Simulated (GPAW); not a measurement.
# GaAs (Pmm2) in GPAW: convergence with convergence criteria

Aim: find how far convergence criteria must go before the results for GaAs settle, at LDA. This setting moves, with any that are tied to it; all else stays.

Everything below comes from runs of GPAW 26.7.0. Logs are shortened: lines on timing, memory, paths and dates and some standing lists are left out, and cuts for length are marked. The log counts tension as positive stress, the text compression.

## (1) Starting point

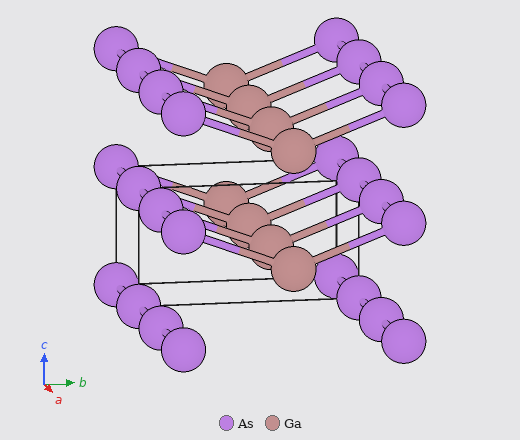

The structure, seen slightly off an axis (arsenic purple, gallium pink).

Measurements of this composition are mostly on another form, of space group No. 216.

## (2) With convergence criteria density=0.001 energy=0.01 eigenstates=0.0001

Input file run.py:

```python
from ase.dft.bandgap import bandgap
from ase.io import read, write
from ase.units import GPa
from gpaw import GPAW, PW

atoms = read('GaAs.xyz')

calc = GPAW(mode=PW(600),
            xc='LDA',
            kpts={'size': (8, 4, 7), 'gamma': True},
            occupations={'name': 'fermi-dirac', 'width': 0.05},
            nbands=11,
            convergence={'density': 0.001, 'energy': 0.01, 'eigenstates': 0.0001},
            maxiter=100,
            txt='gpaw.txt')
atoms.calc = calc
energy = atoms.get_potential_energy()
forces = atoms.get_forces()
stress = atoms.get_stress()
calc.write('gs.gpw')
write('result.traj', atoms)
print(f'Energy: {energy:.6f} eV')
print('Forces (eV/A):')
print(forces.round(4))
print('Stress (GPa):', (stress / GPa).round(3))
print('Fermi level:', round(calc.get_fermi_level(), 4), 'eV')
print(f'Gap: {bandgap(calc)[0]:.4f} eV, direct: {bandgap(calc, direct=True)[0]:.4f} eV')
```

Input file GaAs.xyz:

```xyz
2
Lattice="2.6750630000 0.0000000000 0.0000000000 0.0000000000 5.2694780000 0.0000000000 0.0000000000 0.0000000000 2.8221000000" Properties=species:S:1:pos:R:3 pbc="T T T"
As     0.0000000000      0.0000000000      0.0017299473
Ga     0.0000000000      2.6347390000      1.8326350527
```

Potentials or basis: the program's PAW data sets (release 1.2.1) made for this functional, pw.

The run is started by

```sh
$ OMP_NUM_THREADS=1 python run.py
```

gpaw.txt:

```text
__  _  _
 | _ |_)|_||  |
 |__||  | ||/\| - 26.7.0

Input parameters:
  mode=PW(ecut=600.0),
  convergence={'density': 0.001, 'energy': 0.01, 'eigenstates': 0.0001},
  kpts=MonkhorstPack(size=(8, 4, 7), gamma=True),
  maxiter=100,
  nbands=11,
  occupations=Occupations(name='fermi-dirac', width=0.05),
  xc=XC(name='LDA')

Diagonalizing LCAO Hamiltonian
Converting LCAO to pw mode
    .------.
   /|      |
  / |      |
 *Ga.------.
 | /      /
 |/      /
 As-----*

Atoms  # Å, Bohr magnetons
|   | symbol |        x |        y |        z |    initial magnetic moments |
|---|--------|----------|----------|----------|-----------------------------|
| 0 |     As | 0.000000 | 0.000000 | 0.001730 | ( 0.0000,  0.0000,  0.0000) |
| 1 |     Ga | 0.000000 | 2.634739 | 1.832635 | ( 0.0000,  0.0000,  0.0000) |

Unit cell  # Å
| periodic |        x |        y |        z |  lengths |    angles |
|----------|----------|----------|----------|----------|-----------|
|      yes | 2.675063 | 0.000000 | 0.000000 | 2.675063 | 90.000000 |
|      yes | 0.000000 | 5.269478 | 0.000000 | 5.269478 | 90.000000 |
|      yes | 0.000000 | 0.000000 | 2.822100 | 2.822100 | 90.000000 |

Number of symmetries: 4
Symmetry operations  # r_c * U_cc + t_c -> r_c
|   | kind |            matrix            |
|---|------|------------------------------|
| 0 |  E   |  1, 0, 0,  0, 1, 0,  0, 0, 1 |
| 1 |  σ   |  1, 0, 0,  0,-1, 0,  0, 0, 1 |
| 2 |  σ   | -1, 0, 0,  0, 1, 0,  0, 0, 1 |
| 3 |  C2  | -1, 0, 0,  0,-1, 0,  0, 0, 1 |

BZ-sampling:
  Number of BZ points: 224
  Number of IBZ points: 60

  Monkhorst-Pack size: [8, 4, 7]
  Monkhorst-Pack shift: [0.0625, 0.125, 0.0]

K-points  # in reciprocal-cell coordinates
|     |                                coordinates |     weight |
|-----|--------------------------------------------|------------|
|   0 | (  0.00000000,   0.00000000,   0.00000000) | 0.00446429 |
|   1 | (  0.00000000,   0.00000000,   0.14285714) | 0.00892857 |
|   2 | (  0.00000000,   0.00000000,   0.28571429) | 0.00892857 |
|   3 | (  0.00000000,   0.00000000,   0.42857143) | 0.00892857 |
|   4 | (  0.00000000,   0.25000000,   0.00000000) | 0.00892857 |
|   5 | (  0.00000000,   0.25000000,   0.14285714) | 0.01785714 |
|   6 | (  0.00000000,   0.25000000,   0.28571429) | 0.01785714 |
|   7 | (  0.00000000,   0.25000000,   0.42857143) | 0.01785714 |
|   8 | (  0.00000000,   0.50000000,   0.00000000) | 0.00446429 |
|   9 | (  0.00000000,   0.50000000,   0.14285714) | 0.00892857 |
| ... |                                            |            |
|  59 | (  0.50000000,   0.50000000,   0.42857143) | 0.00892857 |

Plane wave coefficients: 1346
Cutoff: 600.0 eV

Spin-components: 1 (collinear spins)
Bands:           11
Projectors:      10
Spin-degeneracy: 2
Datatype:        complex128

Parallelization:
  kpt:    1
  domain: 1
  band:   1

Density:
  Valence electrons: 8.0
  Components: 1
  Grid points: [16 30 16]
  Charge: 0.0  # |e|

Potential:
  Grid points: [16 30 16]

species:
  As:
    name:    Arsenic
    Z:       33.0
    valence: 5
    core:    28
    charge:  0.0  # [|e|]
    compensation charges:
      type: gauss
      rc: 0.33  # [Å]
      lmax: 2
    cutoffs:
      filter: 1.87  # [Å]
      core: 2.96  # [Å]
    projectors
    | kind |    occ | energy [eV] | rcut [Å] |
    |------|--------|-------------|----------|
    |   4s |  2.000 |     -14.691 |    1.058 |
    |   4p |  3.000 |      -5.342 |    1.058 |
    |    s |        |      12.520 |    1.058 |
    |    p |        |      21.869 |    1.058 |
    |    d |        |       0.000 |    1.058 |

    Using partial waves for As as LCAO basis

  Ga:
    name:    Gallium
    Z:       31.0
    valence: 3
    core:    28
    charge:  0.0  # [|e|]
    compensation charges:
      type: gauss
      rc: 0.37  # [Å]
      lmax: 2
    cutoffs:
      filter: 2.06  # [Å]
      core: 4.17  # [Å]
    projectors
    | kind |    occ | energy [eV] | rcut [Å] |
    |------|--------|-------------|----------|
    |   4s |  2.000 |      -9.167 |    1.164 |
    |   4p |  1.000 |      -2.734 |    1.164 |
    |    s |        |      18.045 |    1.164 |
    |    p |        |      24.478 |    1.164 |
    |    d |        |       0.000 |    1.164 |

    Using partial waves for Ga as LCAO basis

Reference energy: -114227.963927  # eV

eigensolver:
  PPCG
  Converge bands: occupied
  niter=2

density mixing:
  MSR1-Mixer
  Pratt-step length: 0.05
  Maximum mixing coefficient: 0.75
  Old densities: 10
  SVD Regularization: 0.005
  Good broyden scale: 1.0
  Trust region scale: 1.0
  Backstep threshold: 4.0
  History deletion threshold: 6.0
  Fourier metric: weight=20.0, sigma=0.015

occupation numbers:
  Fermi-Dirac:
    width: 0.0500  # eV

poisson solver:
  ecut: 4800.0  # eV

xc functional:
  name: None

convergence criteria:
- Maximum integral of absolute [dens]ity change: 0.001 electrons / valence electron
- Maximum [total energy] change in last 3 cyles: 0.01 eV / valence electron
- Maximum integral of absolute [eigenst]ate change: 0.0001 eV^2 / valence electron
maximum number of iterations: 100

SCF iterations
|iter     | |      energy | eigst |  dens |
|---------|-|-------------|-------|-------|
|iter:   1| |   -8.778064 | -0.90 |       |
|iter:   2| |   -8.776064 | -3.14 | -1.21 |
|iter:   3| |   -8.770314c| -3.50 | -1.24 |
|iter:   4| |   -8.765637c| -3.35 | -1.66 |
|iter:   5| |   -8.759583c| -4.12c| -1.75 |
|iter:   6| |   -8.759476c| -4.65c| -2.59 |
|iter:   7| |   -8.759483c| -5.35c| -3.12c|

Converged in 7 steps
Energy contributions relative to reference atoms: (reference = -114227.963927)

Energy contributions:
  Kinetic:          13.575144
  Coulomb:         -12.045888
  Zero:              0.001537
  External:          0.000000
  Xc:              -10.285013
  Entropy:          -0.010527
  Spinorbit:         0.000000
  ----------------------------
  Free energy:      -8.764747
  Extrapolated:     -8.759483

dipole moment: (-15.865278, -17.605343, -8.440668)  # |e|*Ang

Fermi level: 6.238
Eigenvalues  # (at kpt = [0.000, 0.000, 0.000])
| band index |      eig [eV] | occ [0-2] |
|------------|---------------|-----------|
|          0 |        -7.580 |     2.000 |
|          1 |        -1.576 |     2.000 |
|          2 |         0.748 |     2.000 |
|          3 |         9.973 |     0.000 |
|          4 |        11.720 |     0.000 |
|          5 |        13.121 |     0.000 |
|          6 |        14.003 |     0.000 |
|          7 |        16.247 |     0.000 |
|          8 |        17.277 |     0.000 |
|          9 |        17.826 |     0.000 |
|         10 |        18.321 |     0.000 |

No gap
No difference between direct/indirect transitions

Forces  # eV/Ang
|       x |       y |        z |
|---------|---------|----------|
| 0.00000 | 0.00000 | -0.03963 |  # As   0
| 0.00000 | 0.00000 |  0.03902 |  # Ga   1

Stress tensor  # eV/Ang^3
|        x |        y |        z |
|----------|----------|----------|
| 0.019917 | 0.000000 | 0.000000 |
| 0.000000 | 0.036256 | 0.000000 |
| 0.000000 | 0.000000 | 0.039913 |

# Writing to gs.gpw (mode='')
```

Run time: 8 s. Hardware: 1 thread of Arm Neoverse V2, shared host; peak memory 0.16 GiB.

Results:

* Free energy: -8.7647 eV
* Pressure: -5.1 GPa
* Largest force: 0.040 eV/Å
* Band gap on the k mesh: none (metal or under the smearing width)

## (3) With convergence criteria default

Changes to run.py since step 2:

```diff
@@ -12,3 +12,2 @@
             nbands=11,
-            convergence={'density': 0.001, 'energy': 0.01, 'eigenstates': 0.0001},
             maxiter=100,
```

GaAs.xyz is that of step 2.

Potentials or basis: the program's PAW data sets (release 1.2.1) made for this functional, pw.

The run is started by

```sh
$ OMP_NUM_THREADS=1 python run.py
```

Run time: 10 s. Hardware: 1 thread of Arm Neoverse V2, shared host; peak memory 0.16 GiB.

Results (log left out):

```yaml
Free_energy: -8.7647 eV
Pressure: -5.1 GPa
Largest_force: 0.040 eV/Å
Band_gap_on_the_k_mesh: none (metal or under the smearing width)
```

## (4) With convergence criteria density=1e-05 energy=1e-05

Changes to run.py since step 3:

```diff
@@ -12,2 +12,3 @@
             nbands=11,
+            convergence={'density': 1e-05, 'energy': 1e-05},
             maxiter=100,
```

GaAs.xyz is that of step 3.

The run is started by

```sh
$ OMP_NUM_THREADS=1 python run.py
```

It took 11 s on 1 thread of Arm Neoverse V2, shared host; peak memory 0.16 GiB.

It converged, with:

- Free energy: -8.7647 eV
- Pressure: -5.1 GPa
- Largest force: 0.040 eV/Å
- Band gap on the k mesh: none (metal or under the smearing width)

## (5) With convergence criteria density=1e-05 forces=0.0001

Changes to run.py since step 4:

```diff
@@ -12,3 +12,3 @@
             nbands=11,
-            convergence={'density': 1e-05, 'energy': 1e-05},
+            convergence={'density': 1e-05, 'forces': 0.0001},
             maxiter=100,
```

GaAs.xyz is that of step 4.

The run is started by

```sh
$ OMP_NUM_THREADS=1 python run.py
```

Run time: 11 s. Hardware: 1 thread of Arm Neoverse V2, shared host; peak memory 0.15 GiB.

The run converged. Its results:

* Free energy: -8.7647 eV
* Pressure: -5.1 GPa
* Largest force: 0.040 eV/Å
* Band gap on the k mesh: none (metal or under the smearing width)

## (6) With convergence criteria density=1e-06 energy=1e-06 eigenstates=1e-10

Changes to run.py since step 5:

```diff
@@ -12,3 +12,3 @@
             nbands=11,
-            convergence={'density': 1e-05, 'forces': 0.0001},
+            convergence={'density': 1e-06, 'energy': 1e-06, 'eigenstates': 1e-10},
             maxiter=100,
```

GaAs.xyz is that of step 5.

Potentials or basis: the program's PAW data sets (release 1.2.1) made for this functional, pw.

The run is started by

```sh
$ OMP_NUM_THREADS=1 python run.py
```

It took 12 s on 1 thread of Arm Neoverse V2, shared host; peak memory 0.16 GiB.

Results (log left out):

```yaml
Free_energy: -8.7647 eV
Pressure: -5.1 GPa
Largest_force: 0.040 eV/Å
Band_gap_on_the_k_mesh: none (metal or under the smearing width)
```

## (7) The series at a glance

```tsv
convergence criteria	energy less the tightest run, at zero smearing (meV/atom)	SCF cycles	CPU time (s)	peak memory (GiB)
density=0.001 energy=0.01 eigenstates=0.0001	0.00	7	8	0.16
default	0.00	9	10	0.16
density=1e-05 energy=1e-05	0.00	10	11	0.16
density=1e-05 forces=0.0001	0.00	11	11	0.15
density=1e-06 energy=1e-06 eigenstates=1e-10	0.00	11	12	0.16
```

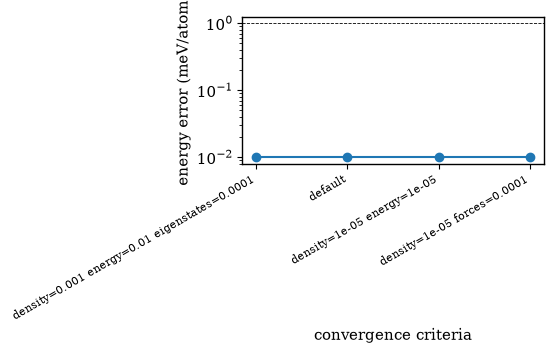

Size of the energy error against the tightest run, which is left out; errors under 0.01 meV/atom are drawn at 0.01, and the dashed line marks 1 meV/atom.

Against the tightest run, the energy stays within 1 meV/atom from density=0.001 energy=0.01 eigenstates=0.0001 on. The tightest run that finished is the yardstick and may itself not be fully converged.
